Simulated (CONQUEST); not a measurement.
**I: geometry relaxation**

- system: I (Fmmm, 4 atoms in the cell)
- method: Kohn-Sham DFT of a periodic cell, PW91, PseudoDojo NC PBE, no spin polarisation (CONQUEST 1.3)

The structure derives from a Materials Project entry.

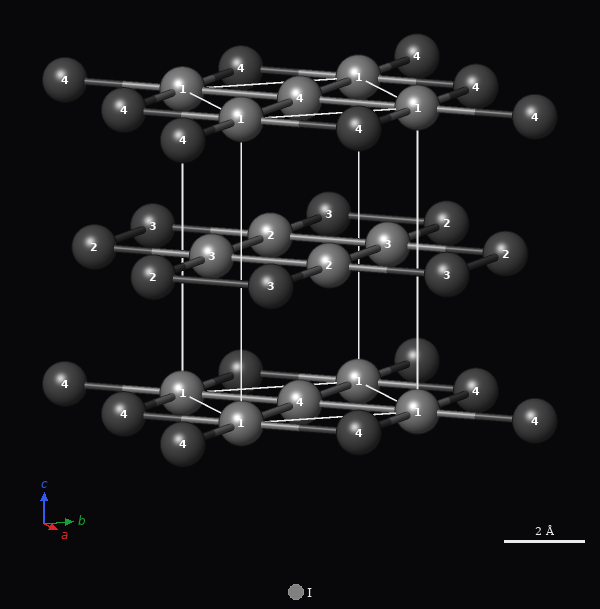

**Figure 1.** The input geometry (ball-and-stick view of the cell of the calculation, seen slightly off an axis; neighbours outside the cell are drawn fainter; atoms are numbered from 1 in the order of the input). Near neighbours in the crystal (not all of them lie inside the picture): I has 4 I at 3.23 Å.

Summary:

```csv
quantity,value
outcome,converged
space group (tolerance 0.01 Å),Fmmm (69)
electrons treated,28
free energy,−1408.4472 eV
Fermi energy,−4.947 eV
gap on the k-point mesh,none (metallic)
pressure,1.33 GPa
final volume,162.21 Å³
largest force (length of the vector),under 0.001 eV/Å
hardware,"1 thread of Intel Xeon (Sapphire Rapids), 16 GiB of memory available, shared host"
wall time,12 s
peak memory,0.38 GiB
```

Remarks:

Settings chosen away from the usual ones: SC.LateStageReset set to 10. Further notes kept with the run: read_and_write: Functional in input file differs to pseudopotential but proceeding: -109134 101. Points of doubt noted for this run: potential of other functional.

Input:
```
IO.Title I
IO.Coordinates coords.dat
IO.FractionalAtomicCoords F
IO.Iprint 2
IO.Iprint_init 1
General.NumberOfSpecies 1
General.PseudopotentialType hamann
General.FunctionalType -109134
General.DifferentFunctional T
AtomMove.TypeOfRun cg
AtomMove.FullStress T
Grid.GridCutoff 100
DM.SolutionMethod diagon
Diag.MPMesh T
Diag.GammaCentred T
Diag.MPMeshX 4
Diag.MPMeshY 4
Diag.MPMeshZ 3
Diag.kT 0.00183747
minE.SCTolerance 1e-6
Diag.SmearingType 1
Diag.MPOrder 1
SC.MaxIters 100
IO.AtomChargeOutput T
SC.LateStageReset 10
AtomMove.NumSteps 30
AtomMove.WriteExtXYZ T
AtomMove.OutputFreq 1
AtomMove.WriteXSF F
AtomMove.MaxForceTol 1e-3
AtomMove.CGLineMin backtrack
%block ChemicalSpeciesLabel
1 126.900 I
%endblock
```

Command:
```bash
Conquest
```

Output:
```
Simulation cell dimensions:     8.2855 a0 x     8.9407 a0 x    14.7771 a0

      Atomic coordinates (a0)
         Atom         X         Y         Z  Species
            1    0.0000    0.0000    0.0000        1
            2    0.0000    4.4703    7.3885        1
            3    4.1427    0.0000    7.3885        1
            4    4.1427    4.4703    0.0000        1

         Monkhorst-Pack mesh:   4 x   4 x   3 gamma-centred
        This calculation includes non-local pseudopotentials,
         with a maximum core radius of      6.50326912

    Job title: I
    Job to be run: CG atomic relaxation

    Ground state search:
      Support functions represented with PAO basis
      1:1 PAO to SF mapping
      Non-spin-polarised electrons
      Solving for the K matrix using diagonalisation
      Using order  1 Methfessel-Paxton smearing

    Integration grid size:     40 x   48 x   72

    Integration grid spacing:  0.207 a0 x 0.186 a0 x 0.205 a0

    Number of species:  1
    --------------------------------------------------------
    |   #  mass (au)  Charge (e)  SF Rad (a0)  NSF  Label  |
    --------------------------------------------------------
    |   1    126.900       7.000        6.836   13  I      |
    --------------------------------------------------------
          SCF tolerance:                 0.00000100
          SCF iterations:               100

    LibXC version:  6. 2. 2
    Using the GGA functional Perdew & Wang 91
    Using the GGA functional Perdew & Wang 91

           radial cut-off to be used is taken to be max PAO cut-off radius for this species:    6.503269

           greatest ang. mom. for making density from PAOs:  2
    Minimum blocs/proc is     2160. Maximum blocs/proc is     2160
    set_atom_dens: In set_atomic_density, electrons :      28.000000000000
 matrix_size & matrix_size_padH =           52          52

    Screened ion int: energy:     -38.364843254139 Ha

    cg_run: starting relaxation with backtracking line minimisation
    cg_run: Tolerance:   0.0010 Ha/a0 Maximum steps:   30
      PulayMixSC: Starting Pulay mixing, A_up =  0.500 A_dn =  0.500
      PulayMixSC: Spin non-polarised calculation.
          Harris-Foulkes Energy            :       -51.772966335050469 Ha
          Free Energy (E-TS)               :       -51.772949150627412 Ha
      PulayMixSC: Pulay iteration     1 residual:              0.20572E-02
          Harris-Foulkes Energy            :       -51.761761881808233 Ha
          Free Energy (E-TS)               :       -51.761734321920926 Ha
      PulayMixSC: Pulay iteration     2 residual:              0.84968E-03
          Harris-Foulkes Energy            :       -51.759505861719688 Ha
          Free Energy (E-TS)               :       -51.759489883207607 Ha
      PulayMixSC: Pulay iteration     3 residual:              0.65455E-04
          Harris-Foulkes Energy            :       -51.759496333730581 Ha
          Free Energy (E-TS)               :       -51.759480348539547 Ha
      PulayMixSC: Pulay iteration     4 residual:              0.46312E-05
          Harris-Foulkes Energy            :       -51.759496451287944 Ha
          Free Energy (E-TS)               :       -51.759480463661795 Ha
      PulayMixSC: Pulay iteration     5 residual:              0.12582E-05
          Harris-Foulkes Energy            :       -51.759496237742056 Ha
          Free Energy (E-TS)               :       -51.759480252288220 Ha
      PulayMixSC: Pulay iteration     6 residual:              0.56104E-07
      PulayMixSC: Reached SCF tolerance of  0.56104E-07 after      6 iterations
      | Number of electrons      =        28.000070
      | GS Energy with kT -> 0   =       -51.759485580772832 Ha
      | Free Energy as E-TS      =       -51.759480252288220 Ha
      |* Harris-Foulkes energy   =       -51.759496237742056 Ha
      |* DFT total energy        =       -51.759496237742319 Ha

      force: Forces on atoms (Ha/a0)
      force:  Atom   X              Y              Z
      force:     1  -0.0000000000   0.0000000000   0.0000000000
      force:     2  -0.0000000000  -0.0000000000  -0.0000000000
      force:     3   0.0000000000   0.0000000000  -0.0000000000
      force:     4   0.0000000000  -0.0000000000   0.0000000000

      force: Maximum force :        0.00000000(Ha/a0) on atom         3 in x direction
      force: Force Residual:        0.00000000 Ha/a0
      force: Total stress:         -3.21402349    -0.00000000     0.00000000 GPa
                             0.00000000    -0.65655894     0.00000000
                             0.00000000     0.00000000    -0.11092065
      force: Average pressure:      1.32716769 GPa

      get_E_and_F: Change in energy during last step of electronic optimisation:  0.21355E-06

    GeomOpt - Iter:    0 MaxF:   0.00000000 Ha/a0 E:     -51.75949624 Ha dE:     0.00000000 Ha

    GeomOpt converged in **** iterations
    cg_run: maximum force below threshold:      0.00000 Ha/a0

    BIBLIOGRAPHY: Please consider citing the following references in the conquest.bib file

    CONQUEST:         Bowler2002pt, Miyazaki2004, Nakata2020
    Basis:            Bowler2019
    DM:               Bowler:2006xr
    Pseudopotentials: Hamann2013, Bowler2019
    XC references from LibXC:
      J. P. Perdew. In P. Ziesche and H. Eschrig, editors, Proceedings of the 75. WE-Heraeus-Seminar and 21st Annual Internati
      J. P. Perdew, J. A. Chevary, S. H. Vosko, K. A. Jackson, M. R. Pederson, D. J. Singh, and C. Fiolhais.,  Phys. Rev. B 46
      J. P. Perdew. In P. Ziesche and H. Eschrig, editors, Proceedings of the 75. WE-Heraeus-Seminar and 21st Annual Internati
      J. P. Perdew, J. A. Chevary, S. H. Vosko, K. A. Jackson, M. R. Pederson, D. J. Singh, and C. Fiolhais.,  Phys. Rev. B 46

    Warnings written to file Conquest_warnings; please check
```

File coords.dat:
```
    8.2854870593     0.0000000000     0.0000000000
    0.0000000000     8.9406739151     0.0000000000
    0.0000000000     0.0000000000    14.7770540830
4
  0.0000000000   0.0000000000   0.0000000000 1 T T T
  0.0000000000   4.4703369576   7.3885270415 1 T T T
  4.1427435296   0.0000000000   7.3885270415 1 T T T
  4.1427435296   4.4703369576   0.0000000000 1 T T T
```

File coord_next.dat:
```
      8.28548705929999940      0.00000000000000000      0.00000000000000000
      0.00000000000000000      8.94067391509999965      0.00000000000000000
      0.00000000000000000      0.00000000000000000     14.77705408299999945
       4
      0.00000000000000000      0.00000000000000000      0.00000000000000000     1  T  T  T
      0.00000000000000000      4.47033695759999983      7.38852704149999973     1  T  T  T
      4.14274352959999970      0.00000000000000000      7.38852704149999973     1  T  T  T
      4.14274352959999970      4.47033695759999983      0.00000000000000000     1  T  T  T
```
